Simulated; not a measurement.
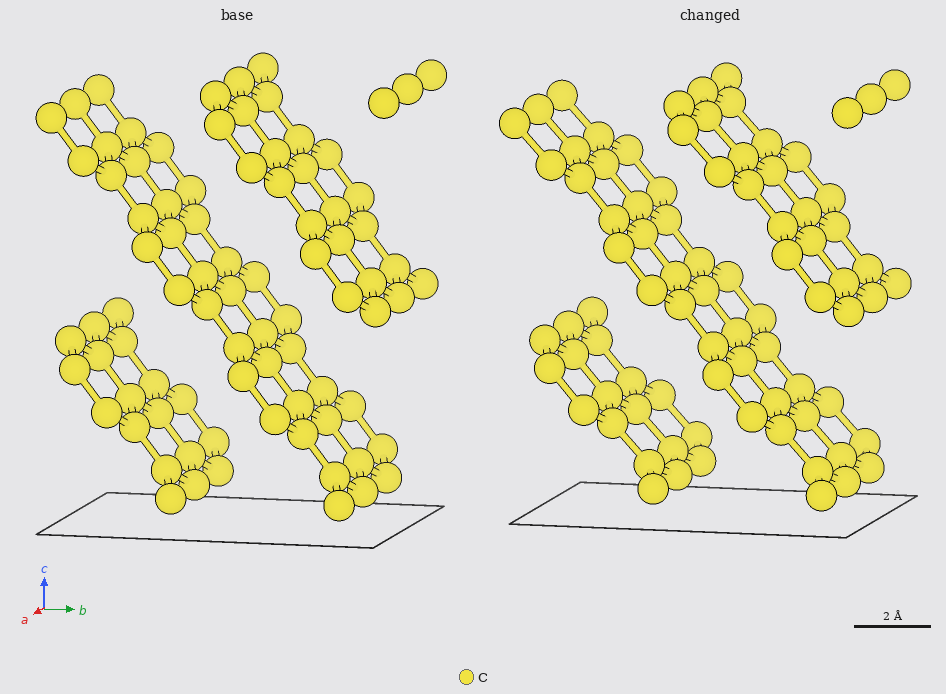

Left: a (1 1 1) slab of C as cut from the relaxed bulk. Right: the same structure after one change, at the same scale. Style: ball-and-stick. Shown: the 3 × 2 repeat of the cell, outlined in the plane, without the vacuum, slightly off an axis.

Theory: DFT PBEsol, scalar-relativistic, plane waves, PAW. Settings: plane-wave cutoff 420 eV; occupations gaussian; no spin polarisation. The k-mesh is chosen for each cell (14×14×8, 11×6×1). Smearing widths differ between the runs.

The atoms of the slab are relaxed at the bulk's in-plane cell.

> And its effect?

The surface energy (mean of the two faces) falls from 4.98 to 4.81 J/m². The top spacing, between the C and C planes, goes from 0.56 to 0.44 Å (−21.3 %), the bottom one (C to C) from 0.56 to 0.44 Å (−21.3 %). The lattice vectors keep their values. The largest moves relative to the structure's centre, 0.38 Å, are those of C atoms. Among the bonded contacts that change: C–C 1.420 → 1.375 to 1.470 Å.

Wall-clock times, where recorded: PBEsol single point (2 runs, 2 to 14 atoms), 13 s to 2.3 min each; PBEsol relaxation (14 atoms), 17 min. They ran on one thread of Arm Neoverse N1. The times give a sense of scale, and aren't a controlled comparison. The hosts were shared, and the program was a development build.
